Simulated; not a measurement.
**Single-point calculation of GaP (part 2 of 2)**

The same run, continued: GaP (slab, 24 atoms in the cell); DFT PBE, scalar-relativistic, plane waves, PAW, no spin polarisation; cutoff 420 eV, 2×2×1 k-mesh, Gaussian smearing of 0.05 eV. The structure derives from an entry of the Crystallography Open Database. It belongs to a series of runs on one base structure; here: the slab at its places in the relaxed adsorbed structure.

Geometry of the input (Å; fractional positions):
```
7.7853  0.0000  0.0000
-3.8927  6.7423  0.0000
0.0000  0.0000  27.1374
P  0.5000  0.0000  0.2948
P  0.5000  0.5000  0.2948
P  0.0000  0.0000  0.2948
P  -0.0000  0.5000  0.2948
Ga 0.1667  0.8333  0.3241
Ga 0.1667  0.3333  0.3241
Ga 0.6667  0.8333  0.3241
Ga 0.6667  0.3333  0.3241
P  0.6667  0.8333  0.4119
P  0.6667  0.3333  0.4119
P  0.1667  0.8333  0.4119
P  0.1667  0.3333  0.4119
Ga 0.3335  0.6669  0.4403
Ga 0.3333  0.1659  0.4385
Ga 0.8341  0.6681  0.4428
Ga 0.8326  0.1659  0.4386
P  0.8381  0.6761  0.5369
P  0.8339  0.1680  0.5280
P  0.3286  0.6572  0.5318
P  0.3341  0.1680  0.5279
Ga 0.5021  0.4963  0.5596
Ga 0.4980  -0.0040  0.5453
Ga -0.0058  0.4963  0.5596
Ga 0.0081  0.0162  0.5608
```

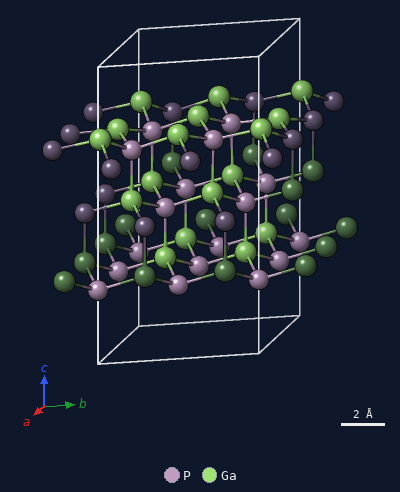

*The structure as given in the input (ball-and-stick view of the cell of the calculation, with the vacuum cut short, seen slightly off an axis; neighbours outside the cell are drawn fainter). An atom can appear more than once, as a periodic image.*

```
SCF converged after 17 iterations
Free energy (F): -54465.239006 eV
Harris-Foulkes:  -54465.239006 eV  (|F-HF|=1.02e-8)
Internal energy: -54465.202255 eV  (E = F + TS)
E sigma→0 (E₀):  -54465.220630 eV
Entropy (-TS):   -0.036751 eV (-1.531 meV/atom)
Fermi energy:    -0.568564 eV
Dipole field:    D = 0.095062 V/Å  (p = 0.748342 e·Å, saw-weighted, corrected)
Work function:   Φ+ = 3.4603 eV   Φ− = 6.0400 eV
Levels:          The Fermi level and band energies are counted from a zero that moves with the ramp; work functions are not
--- Per-component energies (eV) ---
  E_band       = -2416.145616
  E_kinetic    = 2213.213534
  E_local      = -186363.472688  (includes V_loc(G=0)·N_el)
  E_nonlocal   = 5498.644244
  E_hartree    = 91330.595699
  E_xc         = -1556.373206
  E_vxc        = -1409.929214  (∫ρ·V_xc dr)
  E_paw        = -30691.313349  (= ΣΔE_a)
  E_vpaw       = -5013.217080  (= ΣTr[D̂ρ^β])
  E_aug_tail   = -0.001258  (compensation charges beyond the density's cutoff)
  E_efield     = 0.035569  (sawtooth field / dipole correction)
  E_vefield    = -2.543140  (∫n·V_field dr)
  E_ewald      = 65103.469200
  E_smearing   = -0.036751  (= −TS)
  E_closure    = 0.000000  (closes the sum)
  Σ components = -54465.239006   (vs F -54465.239006, Δ=0.00e0)
--- Forces (eV/Å), atoms counted from 1 ---
  atom   1  P     -0.00000000    -0.01410247    -0.07801821
  atom   2  P     -0.00135688     0.00917575    -0.06686231
  atom   3  P     -0.00000000    -0.01229361    -0.05478782
  atom   4  P      0.00135688     0.00917575    -0.06686231
  atom   5  Ga    -0.00886924    -0.01749482    -0.47441774
  atom   6  Ga     0.00000000     0.01767168    -0.50221974
  atom   7  Ga     0.00886924    -0.01749482    -0.47441774
  atom   8  Ga     0.00000000     0.02090287    -0.43249379
  atom   9  P      0.08532731    -0.14253382     0.66355103
  atom  10  P      0.00000000     0.23068874     0.55426992
  atom  11  P     -0.08532731    -0.14253382     0.66355103
  atom  12  P      0.00000000     0.07316585     0.54223448
  atom  13  Ga    -0.00000000    -0.03780253    -0.22177977
  atom  14  Ga     0.01248026     0.05073641    -0.26431385
  atom  15  Ga    -0.00000000    -0.05405023    -0.14477852
  atom  16  Ga    -0.01248026     0.05073641    -0.26431385
  atom  17  P     -0.00000000    -0.01841354    -0.21509163
  atom  18  P      0.06107573     0.12952201     0.42984880
  atom  19  P     -0.00000000    -0.11148503     0.22987642
  atom  20  P     -0.06107573     0.12952201     0.42984880
  atom  21  Ga     0.05736865     0.07434481    -0.11997062
  atom  22  Ga    -0.00000000    -0.00562054    -0.13606108
  atom  23  Ga    -0.05736865     0.07434481    -0.11997062
  atom  24  Ga    -0.00000000    -0.29616463     0.12314909
  max |Σ_I F_I| component: 3.01e-5 eV/Å
--- Band table (eV) ---
  k-point 0: bands = ["-16.6105", "-16.5491", "-16.5482", "-16.4687", "-16.4597", "-16.1545", "-16.1349", "-16.1105", "-16.1087", "-16.0843", "-16.0824", "-16.0321", "-16.0287", "-16.0138", "-16.0027", "-15.9454", "-15.9448", "-15.9201", "-15.8620", "-15.8554", "-15.7151", "-15.7035", "-15.7028", "-15.6941", "-15.6507", "-15.6498", "-15.6228", "-15.6144", "-15.6141", "-15.6049", "-15.5924", "-15.5910", "-15.5736", "-15.5698", "-15.5575", "-15.5487", "-15.5428", "-15.5250", "-15.5135", "-15.5098", "-14.8917", "-14.8729", "-14.8725", "-14.8710", "-14.8289", "-14.8277", "-14.8208", "-14.7954", "-14.7941", "-14.7813", "-14.7754", "-14.7750", "-14.7447", "-14.7433", "-14.7391", "-14.7283", "-14.7263", "-14.7076", "-14.7030", "-14.7006", "-13.3508", "-12.4105", "-11.6870", "-11.6622", "-11.5372", "-11.0870", "-10.9389", "-10.9063", "-10.8902", "-9.5908", "-9.5856", "-9.5773", "-8.1891", "-7.9147", "-7.8697", "-7.4539", "-7.4363", "-7.3485", "-6.6420", "-6.5043", "-6.5037", "-6.4952", "-4.4553", "-4.1099", "-4.0455", "-3.9364", "-3.8830", "-3.8546", "-3.7034", "-3.3008", "-3.2921", "-3.2647", "-2.9670", "-2.9438", "-2.9346", "-2.4246", "-2.4011", "-1.7921", "-1.7876", "-1.7842", "-1.6581", "-1.6348", "-1.6314", "-1.2026", "-1.2016", "-1.1071", "-0.5780", "-0.5650", "-0.5389", "-0.4888", "-0.4886", "-0.0196", "0.2112", "0.4267", "0.6441", "0.6698", "1.1097", "1.3059", "1.4577", "1.5178", "1.7619", "1.7763", "1.8128", "1.8721", "2.3137", "2.3246", "2.5002", "2.8363", "2.8417", "2.8572", "3.4336", "3.4407"]
  k-point 1: bands = ["-16.6092", "-16.5483", "-16.5476", "-16.4675", "-16.4593", "-16.1505", "-16.1383", "-16.1085", "-16.1071", "-16.0845", "-16.0822", "-16.0316", "-16.0277", "-16.0105", "-16.0046", "-15.9484", "-15.9483", "-15.9228", "-15.8634", "-15.8580", "-15.7060", "-15.6995", "-15.6951", "-15.6852", "-15.6516", "-15.6453", "-15.6399", "-15.6140", "-15.6130", "-15.6037", "-15.5979", "-15.5947", "-15.5702", "-15.5668", "-15.5557", "-15.5503", "-15.5348", "-15.5324", "-15.5210", "-15.5207", "-14.8776", "-14.8763", "-14.8637", "-14.8611", "-14.8303", "-14.8276", "-14.8155", "-14.8142", "-14.7878", "-14.7839", "-14.7804", "-14.7790", "-14.7387", "-14.7376", "-14.7354", "-14.7330", "-14.7193", "-14.7160", "-14.7117", "-14.7108", "-12.7961", "-12.6355", "-11.8146", "-11.8021", "-11.7561", "-11.6341", "-10.9288", "-10.9220", "-10.4864", "-10.4813", "-9.5937", "-9.5843", "-7.7326", "-7.6807", "-7.0860", "-7.0629", "-6.8210", "-6.5731", "-6.0742", "-6.0656", "-5.6825", "-5.6277", "-4.9346", "-4.8325", "-4.4897", "-4.4534", "-4.2097", "-4.1596", "-4.1579", "-4.1459", "-4.0550", "-3.9646", "-3.3408", "-3.1751", "-3.1410", "-3.1231", "-2.9001", "-2.8571", "-2.7102", "-2.7012", "-2.4223", "-2.3632", "-1.2386", "-1.2286", "-1.0601", "-1.0187", "-0.8167", "-0.8015", "-0.5362", "-0.4962", "-0.2814", "0.0672", "0.9045", "1.0897", "1.8255", "1.8918", "1.9439", "2.1576", "2.2555", "2.4441", "2.5961", "2.8217", "2.9119", "3.1399", "3.1942", "3.3096", "3.3902", "3.5164", "3.5612", "3.5949", "4.0052", "4.1459"]
  k-point 2: bands = ["-16.6092", "-16.5484", "-16.5478", "-16.4683", "-16.4587", "-16.1466", "-16.1307", "-16.1133", "-16.1038", "-16.0889", "-16.0879", "-16.0237", "-16.0225", "-16.0214", "-16.0112", "-15.9489", "-15.9459", "-15.9211", "-15.8630", "-15.8570", "-15.7067", "-15.7006", "-15.6924", "-15.6858", "-15.6533", "-15.6468", "-15.6322", "-15.6170", "-15.6139", "-15.6089", "-15.5981", "-15.5902", "-15.5718", "-15.5671", "-15.5501", "-15.5477", "-15.5414", "-15.5350", "-15.5219", "-15.5171", "-14.8799", "-14.8732", "-14.8631", "-14.8626", "-14.8312", "-14.8262", "-14.8173", "-14.8120", "-14.7888", "-14.7857", "-14.7799", "-14.7775", "-14.7404", "-14.7391", "-14.7317", "-14.7308", "-14.7220", "-14.7175", "-14.7125", "-14.7085", "-12.7777", "-12.6558", "-11.8250", "-11.7930", "-11.7348", "-11.6537", "-10.9383", "-10.9145", "-10.4874", "-10.4796", "-9.5897", "-9.5883", "-7.7753", "-7.6197", "-7.0981", "-7.0546", "-6.7577", "-6.6320", "-6.0735", "-6.0653", "-5.7094", "-5.6247", "-4.9351", "-4.8379", "-4.4749", "-4.4617", "-4.2153", "-4.1654", "-4.1633", "-4.1585", "-4.0221", "-3.9891", "-3.3442", "-3.1799", "-3.1476", "-3.0915", "-2.8944", "-2.8673", "-2.7065", "-2.7007", "-2.4210", "-2.3605", "-1.2386", "-1.2287", "-1.0633", "-1.0051", "-0.8117", "-0.8058", "-0.5453", "-0.4384", "-0.3014", "0.0586", "0.8690", "1.1045", "1.8019", "1.8990", "1.9585", "2.0666", "2.3431", "2.4192", "2.6613", "2.7774", "2.9576", "3.1405", "3.2389", "3.3044", "3.3764", "3.5285", "3.5457", "3.5686", "4.0230", "4.1401"]
```

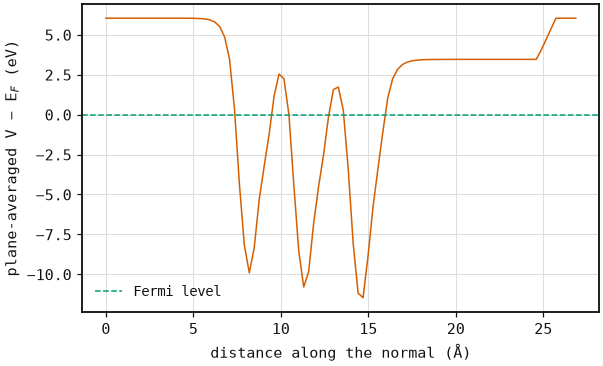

*Plane average of the electrostatic potential energy of an electron across the cell, from the Fermi level.*

The vacuum level lies 3.46 eV above the Fermi level on the upper side and 6.04 eV on the lower.

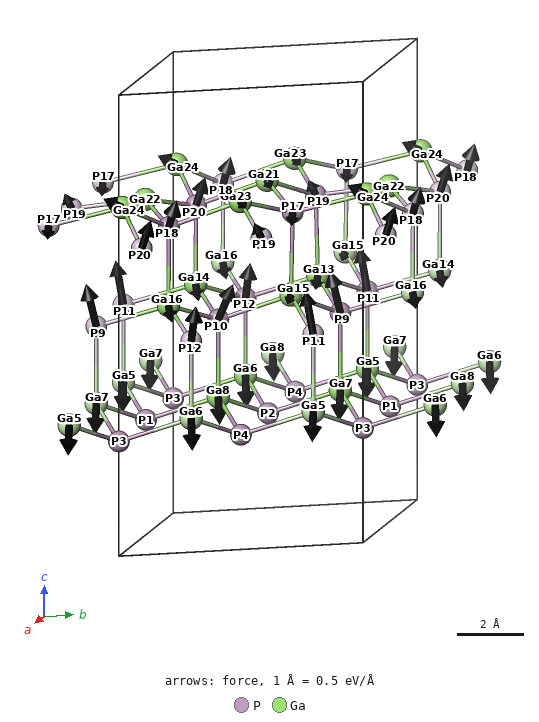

*Forces on the atoms as black arrows (ball-and-stick view of the cell of the calculation, with the vacuum cut short, seen slightly off an axis; neighbours outside the cell are drawn fainter; atoms are numbered from 1 in the order of the input).*

The largest act on P9, P11 (0.68 eV/Å); P10 (0.60 eV/Å); P12 (0.55 eV/Å); Ga6 (0.50 eV/Å), among others. The geometry is not a stationary point of this energy.

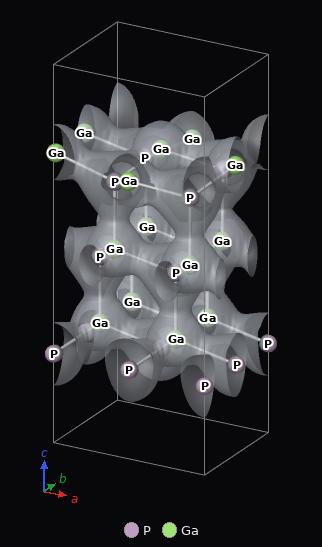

*Isosurface of the valence electron density at 0.3 e/Å³ (grey), seen slightly off an axis. Sticks mark near contacts.*

At this value the density is joined into sheets; it holds about 80 % of the electrons treated as valence (semicore included). On the grid the lowest density along these lines, outside the cores, is 0.57 e/Å³ (Ga–P, 2.31 Å), 0.54 e/Å³ (Ga–P, 2.36 Å), 0.5 e/Å³ (Ga–P, 2.41 Å) and 0.41 e/Å³ (Ga–P, 2.48 Å). The plotted fields are those of the smooth pseudo-waves, so they aren't physical inside the PAW spheres.

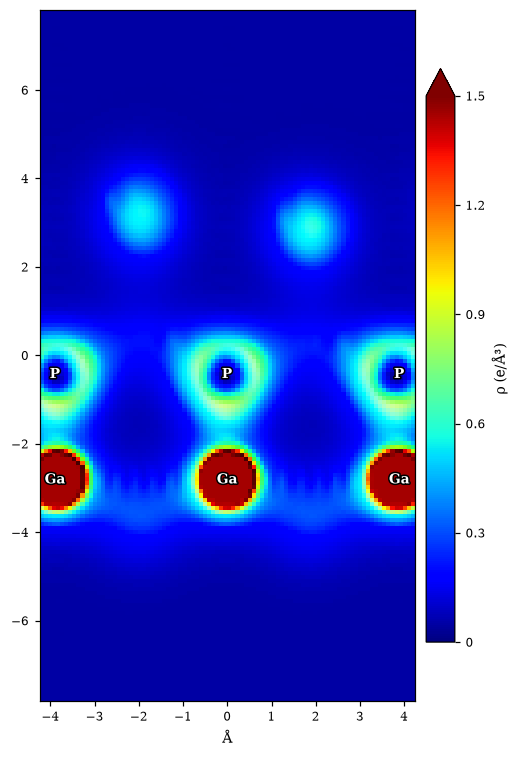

*Valence electron density on the (100) plane of the calculation cell, a cut from vacuum to vacuum.*

The section cuts through Ga and P sites. Ga–P (2.38 Å): ρ at the midpoint is about 0.47 e/Å³. Ga–P (2.38 Å): ρ is about 0.47 e/Å³ halfway. The density dies away to nearly zero in the vacuum.

Time and hardware: the PBE single point behind this (24 atoms in its input) took 11 s (wall time) on 4 threads of Intel Xeon Platinum 8488C (Sapphire Rapids), with a peak memory of 3.2 GiB. The command was `dft run input.yaml --threads 4 --pin off --max-ram 10240MiB --backend cpu --events-out ev --progress --plain --runs-dir out`. The host was shared with other jobs. The program was a development build.
